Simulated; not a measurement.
# HfO$_{2}$: a failed or faulty run and its cure

System: HfO$_{2}$ (R3m, 3 atoms in the cell).
Method of the first run: DFT, LDA, all-electron LAPW.

The structure derives from an entry of the Crystallography Open Database. Text and figures count atoms from 1; the logs count them from 0 in places.

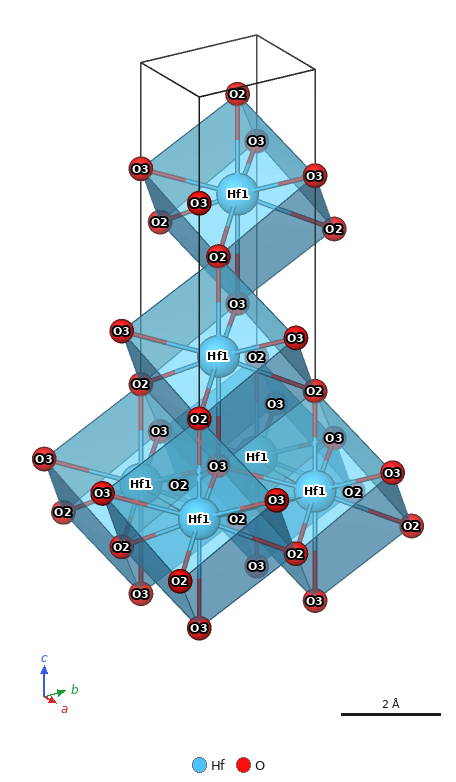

Figure 1. The structure as given in the input (polyhedral view of the cell 3 times as large as that of the calculation, set on its symmetry axes, seen slightly off an axis; polyhedra are completed across the faces of the cell; atoms are numbered from 1 in the order of the input).

The input, the first run:
```yaml
crystal:
  lattice:
    - [0.0, 2.5575, 2.5575]
    - [2.5575, 0.0, 2.5575]
    - [2.5575, 2.5575, 0.0]
  atoms:
    - { symbol: Hf, position: [-0.0225, 0.0075, 0.0075] }
    - { symbol: O, position: [0.2725, 0.2425, 0.2425] }
    - { symbol: O, position: [0.75, 0.75, 0.75] }
kpoints:
  mp_grid: { grid: [8, 8, 8] }
scf:
  occupations: { method: fermi_dirac, width: 0.3 }
  n_extra_bands: 0
  max_iter: 80
hamiltonian:
  xc: lda
  pseudopotentials: { kind: all_electron, lapw: { basis_error: 0.001 } }
output:
  forces: true
  stress: true
  eigenvalues: true
  populations: true
```

Command:
```bash
dft run input.yaml --threads 1 --pin off --max-ram 3072MiB --backend cpu --events-out ev --progress --plain --runs-dir out
```

Hardware: 1 thread of Arm Neoverse V1, 24 GiB of memory available, shared host.

Output (the first run):
```
Error: inconsistent input (scf.n_extra_bands, scf.occupations.method): n_bands = 30 leaves no empty band above the 30 bands per channel that the deck's 60 electrons occupy, and the occupations search for the Fermi level (a smearing at a finite width, or tetrahedra): a level found among occupied bands alone can fill a metal as an insulator; raise scf.n_extra_bands until at least 31 bands are solved (omitted, it auto-derives to 38) (see scf.n_extra_bands in the input reference)
```

**Diagnose this run and give a change of the input that cures it.**

The input was spoiled on purpose: too few bands (`scf.n_extra_bands` and `scf.occupations`). Smearing needs empty bands above the Fermi level. The program refused the input: “inconsistent input (scf.n_extra_bands, scf.occupations.method): n_bands = 30 leaves no empty band above the 30 bands per channel that the deck's 60 electrons occupy, and the occupations search for the Fermi level (a smearing at a finite width, or tetrahedra): a level found among occupied bands alone can fill a metal as an insulator …”

A run of the same system that converges differs from this input as follows (lines with − go, lines with + come):
```diff
-  occupations: { method: fermi_dirac, width: 0.3 }
-  n_extra_bands: 0
-  max_iter: 80
+  occupations: { method: fermi_dirac, width: 0.03 }
```

Output, shortened to warnings, some set-up lines, iterations and results (the second run):
```
Basis set: ecut = 427.116851979388 eV, 645 PW (Γ), exchange–correlation at level 2
Symmetry: 6 space group operations
k-points: 65 of 512 (time reversal used)
Initial density: superposition of atomic densities (chi_scale 0.1, normalization cell, long waves kept (reshape's long-wave potential 0.00 eV rms))
[...]
SCF iter   1: F=—  HF=-414088.036561 eV  |F-HF|=—  |Δ(HF+E_count)|=         —  Δρ=1.48e-1  dr2=8.53e0  ethr=1.42e-2  ⟨swp⟩=2.0  Hψ=14450  notcnv=0
SCF iter   2: F=—  HF=-414085.479293 eV  |F-HF|=—  |Δ(HF+E_count)|=    2.56e0  Δρ=7.68e-2  dr2=1.82e0  ethr=1.42e-2  ⟨swp⟩=3.0  Hψ=7142  notcnv=0
SCF iter   3: F=—  HF=-414083.948541 eV  |F-HF|=—  |Δ(HF+E_count)|=    1.53e0  Δρ=2.46e-2  dr2=2.43e-1  ethr=3.03e-3  ⟨swp⟩=3.0  Hψ=7656  notcnv=0
SCF iter   4: F=—  HF=-414083.900707 eV  |F-HF|=—  |Δ(HF+E_count)|=         —  Δρ=4.49e-3  dr2=7.62e-3  ethr=1.27e-5  ⟨swp⟩=2.0  Hψ=12167  notcnv=0
SCF iter   5: F=—  HF=-414083.878348 eV  |F-HF|=—  |Δ(HF+E_count)|=   2.24e-2  Δρ=5.51e-3  dr2=1.32e-2  ethr=1.27e-5  ⟨swp⟩=2.0  Hψ=7126  notcnv=0
SCF iter   6: F=—  HF=-414083.873705 eV  |F-HF|=—  |Δ(HF+E_count)|=   4.64e-3  Δρ=2.37e-3  dr2=2.41e-3  ethr=1.27e-5  ⟨swp⟩=2.0  Hψ=7150  notcnv=0
SCF iter   7: F=—  HF=-414083.872559 eV  |F-HF|=—  |Δ(HF+E_count)|=   1.15e-3  Δρ=4.35e-4  dr2=7.96e-5  ethr=4.02e-6  ⟨swp⟩=2.0  Hψ=7130  notcnv=0
SCF iter   8: F=—  HF=-414083.872529 eV  |F-HF|=—  |Δ(HF+E_count)|=   2.98e-5  Δρ=2.20e-4  dr2=1.59e-5  ethr=1.33e-7  ⟨swp⟩=2.9  Hψ=7000  notcnv=0
SCF iter   9: F=—  HF=-414083.872521 eV  |F-HF|=—  |Δ(HF+E_count)|=   7.78e-6  Δρ=5.43e-5  dr2=1.12e-6  ethr=2.65e-8  ⟨swp⟩=2.0  Hψ=6894  notcnv=0
SCF iter  10: F=-414083.872521 eV  HF=-414083.872521 eV  |F-HF|=3.95e-8  |Δ(HF+E_count)|=   1.89e-7  Δρ=1.09e-5  dr2=4.79e-8  ethr=1.86e-9  ⟨swp⟩=2.0  Hψ=6894  notcnv=0
SCF 1 converged in 10 iterations: F = -414083.872521 eV  dr2 = 4.79e-8
SCF converged after 10 iterations
Free energy (F): -414083.872521 eV
Harris-Foulkes:  -414083.872521 eV  (|F-HF|=3.95e-8)
Internal energy: -414083.872521 eV  (E = F + TS)
E sigma→0 (E₀):  -414083.872521 eV
Fermi energy:    17.142138 eV
--- Per-component energies (eV) ---
  E_band       = -6875.238782
  E_kinetic    = 460141.579151
  E_xc         = -8610.426760
  E_electrostatic = -865615.024913  (all electrons and nuclei)
  E_smearing   = -0.000000  (= −TS)
  E_closure    = 0.000000  (closes the sum)
  E_atoms      = -414053.704945  (free atoms, spherical and without spin; not in F)
  Σ components = -414083.872521   (vs F -414083.872521, Δ=0.00e0)
  Basis errors (estimates in eV, not in F): energy 4.2e-4 per atom: plane waves 3.8e-4 (2.2e-4 summed), levels above the bands 8.9e-144, relativity 1.2e-8, radial functions 3.7e-5, core shells 1.1e-10; eigenvalues (radial functions only) 1.0e-5; not estimated: angular momenta, meshes, grids; target …
--- Forces (eV/Å), atoms counted from 1 ---
  atom   1  Hf    -0.29919416     0.29919416     0.29919416
  atom   2  O      0.56325288    -0.56325288    -0.56325288
  atom   3  O     -0.26407150     0.26407150     0.26407150
  max |Σ_I F_I| component: 1.28e-5 eV/Å
--- Stress (GPa, compression-positive) ---
      -15.101237      -1.581200      -1.581200
       -1.581200     -15.101237       1.581200
       -1.581200       1.581200     -15.101237
  P = ⅓ Tr σ = -15.1012 GPa (-151.012 kbar)
--- Löwdin populations: 3 sites ---
  site symbol       q [e]
     0     Hf     70.5889
     1      O      8.6543
     2      O      8.6596
  spilling = 0.001105 (of n_electrons = 88.000000)
```

The two runs side by side:

| quantity | the first run | the second run |
| --- | --- | --- |
| outcome | refused | converged |
| free energy per atom (eV) | – | −138027.9575 |
| gap on the mesh (eV) | – | 3.54 |
| pressure (GPa) | – | −15.10 |
| volume per atom (Å³) | – | 11.15 |
| largest force (eV/Å) | – | 0.976 |
| SCF iterations | – | 10 |
| irreducible k-points | – | 65 |
| plane waves at Γ | – | 645 |

Notes on the second run: Spin–orbit coupling is left out, which matters for Hf. The cell is under a tension of 15.1 GPa at this level, so it is not at its volume of zero pressure.
